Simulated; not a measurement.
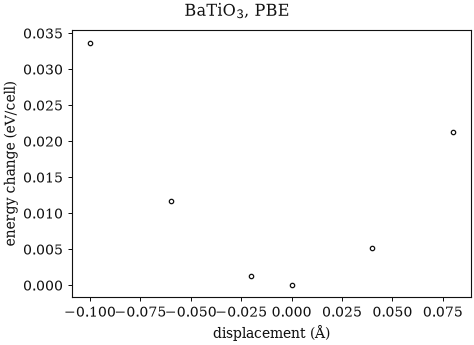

Plotted: energy change against displacement for BaTiO₃, space group Amm2 (No. 38).

Structure:
```
CELL_PARAMETERS angstrom
4.00822 0.00000 0.00000
0.00000 2.87328 2.88592
0.00000 -2.87328 2.88592
ATOMIC_POSITIONS crystal
Ba 0.00000 0.00808 0.00808
Ti 0.50000 0.51971 0.51971
O 0.00000 0.49163 0.49163
O 0.50000 0.49381 0.98300
O 0.50000 0.98300 0.49381
```

Method: one atom of a crystal moved along a line, all else fixed, by plane-wave density functional theory with PAW datasets, free energies less that of the undisturbed cell, pressure positive in compression; scalar-relativistic. Level: PBE+U, no spin polarisation.

wave cutoff 420 eV; k mesh 6×6×6; occupations Gaussian; smearing width 0.05 eV; k shift (0, 0, 0) (mesh steps); start relaxed; moved atom 3; direction (−0.9968, 0, 0.08061) (Cartesian unit vector).

From this curve and the settings, what does the calculation give for the force along the direction (sum over moved atoms), pressure and gap on the k mesh at the same points?

The force along the direction (sum over moved atoms) falls from 0.71 eV/Å at displacement −0.10 Å to −0.55 eV/Å at 0.08 Å, and changes sign near 0.00 Å. The pressure goes from 0.706 GPa at displacement −0.10 Å to 0.473 GPa at 0.08 Å, not monotonically, with a low of 0.008 GPa at 0.00 Å. The gap on the k mesh stays open and runs from 2.605 eV at displacement −0.10 Å to 2.573 eV at 0.08 Å, with its least value, 2.516 eV, at 0.00 Å.

| displacement (Å) | force along the direction (sum over moved atoms) (eV/Å) | pressure (GPa) | gap on the k mesh (eV) |
| --- | --- | --- | --- |
| −0.10 | 0.71 | 0.706 | 2.605 |
| −0.06 | 0.40 | 0.256 | 2.549 |
| −0.02 | 0.13 | 0.034 | 2.520 |
| 0.00 | 0.00 | 0.008 | 2.516 |
| 0.04 | −0.26 | 0.126 | 2.531 |
| 0.08 | −0.55 | 0.473 | 2.573 |

Run times: 6 of the runs behind this (PBE+U single point; inputs of 5 atoms) took 17 to 18 s of wall time each (median 18 s), on one thread of Arm Neoverse V2. Launch command: `dft run input.yaml --threads 1 --pin off --max-ram 2560MiB --backend cpu --events-out ev --progress --plain --runs-dir out`. The hosts were shared, and the program was a development build.
